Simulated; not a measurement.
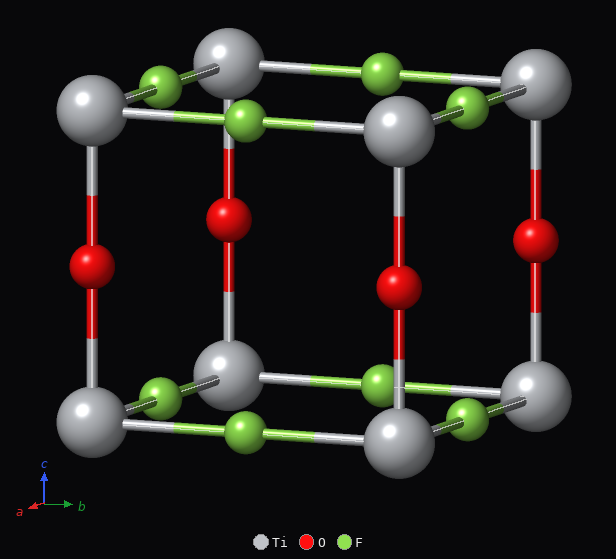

An orthographic ball-and-stick view of the structure, from a general direction. The conventional unit cell is drawn as a box.

Unit-cell dimensions: a = 3.904 Å, b = 3.904 Å, c = 3.664 Å, α = 90.00°, β = 90.00°, γ = 90.00°.

Bonds are drawn for F–Ti up to 2.46 Å, O–Ti up to 2.31 Å (cut-off distances).

### Work out the formula from the picture.

TiOF$_{2}$. The cell holds 1 Ti, 1 O, 2 F, counting shared atoms by their share.

### Give the space group.

P4/mmm (No. 123), with Ti on 1a, O on 1b and F on 2f.

### What are the neighbours of O?

Each O has two Ti in a linear arrangement at about 1.8 Å.

### Describe the bonded network.

The bonds build a three-dimensional framework.

Origin of the cell: a structure listed in the Materials Project. Earlier steps of the study may have refined or changed the cell and positions. It was run through an electronic-structure code as a DFT input.

Cost: the run behind this (4 atoms in its input) needed 44 s of wall time on 2 threads of Arm Neoverse V2, with a peak memory of 0.43 GiB. The host was shared, and the program was a development build.
